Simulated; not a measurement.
# MoS2: what the fields show

The calculation's input:

```
crystal:
  lattice:
    - [3.1610016016, -0.047415024, -0.047415024]
    - [-1.6215634161, 2.7612152004, -0.0173551033]
    - [-0.184425, -0.184425, 12.295]
  atoms:
    - { symbol: Mo, position: [0.3333333333, 0.6666666667, 0.25] }
    - { symbol: Mo, position: [0.6666666667, 0.3333333333, 0.75] }
    - { symbol: S, position: [0.3333333333, 0.6666666667, 0.6275] }
    - { symbol: S, position: [0.6666666667, 0.3333333333, 0.1275] }
    - { symbol: S, position: [0.3333333333, 0.6666666667, 0.8725] }
    - { symbol: S, position: [0.6666666667, 0.3333333333, 0.3725] }
kpoints:
  mp_grid: { grid: [10, 10, 3] }
scf:
  occupations: { method: fermi_dirac, width: 0.03 }
hamiltonian:
  xc: pbe
  pseudopotentials: { kind: paw }
output:
  forces: true
  stress: true
  eigenvalues: true
  efg: { contact_densities: true }
  write_density: true
  write_potential: true
  elf: true
  volumetric_format: npy
```

Command:

```sh
dft run input.yaml --threads 2 --pin off --max-ram 6144MiB --backend cpu --events-out ev --progress --plain --runs-dir out
```

Below, planes, directions and counts refer to the conventional cell (a = 3.12 Å, b = 3.16 Å, c = 12.30 Å, α = 88.29°, β = 87.64°, γ = 61.28°).

Space group P-1; changed on purpose from its base cell (equal xy, yz and zx shear strains of -3 %, PAW files); not relaxed (largest force 1.6 eV/Å); computed pressure about 9 GPa in this cell; computed without spin polarisation.

Level of theory: DFT, PBE, PAW with the program's default frozen-core files, scalar-relativistic.

Core electrons are frozen (PAW), and the valence fields are smoothed inside the atomic spheres.

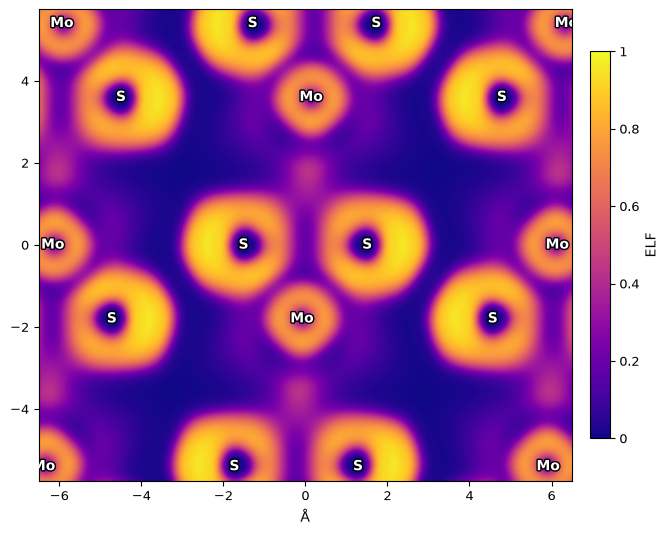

Figure 1. ELF on the (11̄0) plane of the conventional cell.

Read the bonding off the picture.

Answer. The section cuts through Mo and S sites.
Mo–S (2.30 Å): the ELF peaks at about 0.85 in the valence shell of S, 0.8 Å from its nucleus, and is about 0.45 at the midpoint.
Mo–S (2.40 Å): the ELF peaks at about 0.85 in the valence shell of S, 0.8 Å from its nucleus, and is about 0.45 at the midpoint.
The features right at Mo lie inside the PAW spheres, where the map follows smoothed inner orbitals and isn't to be read closely.

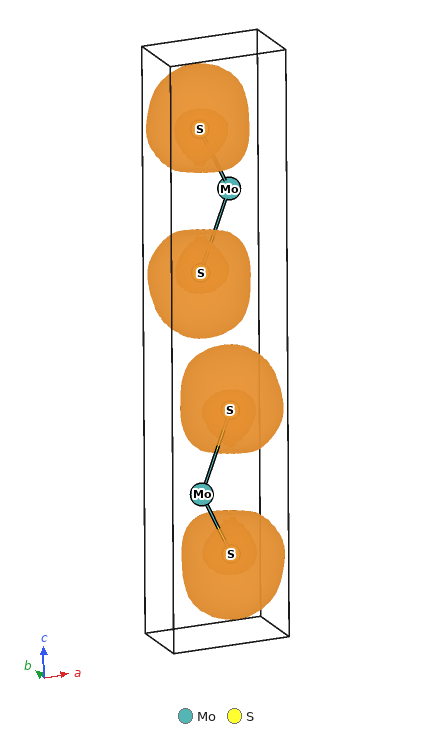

Figure 2. Isosurface of the ELF at 0.7 (orange), seen slightly off an axis. Only the valence region is drawn (cores and ρ < 0.01 e/Å³ removed). Sticks mark near contacts.

What do the ELF domains correspond to?

Answer. The surface consists of four regions wrapped around S (the valence shell of each), counted in one cell of 6 atoms. Any copies at cell faces, edges or corners count once.


 Mo–S (2.37 Å): the ELF peaks at about 0.85 in the valence shell of S, 0.8 Å from its nucleus, and is about 0.45 at the midpoint.

Timing: the run behind this (6 atoms in its input) took 19 s of wall time on 2 threads of Arm Neoverse V2, with a peak memory of 0.66 GiB. The host was shared, and the program was a development build.
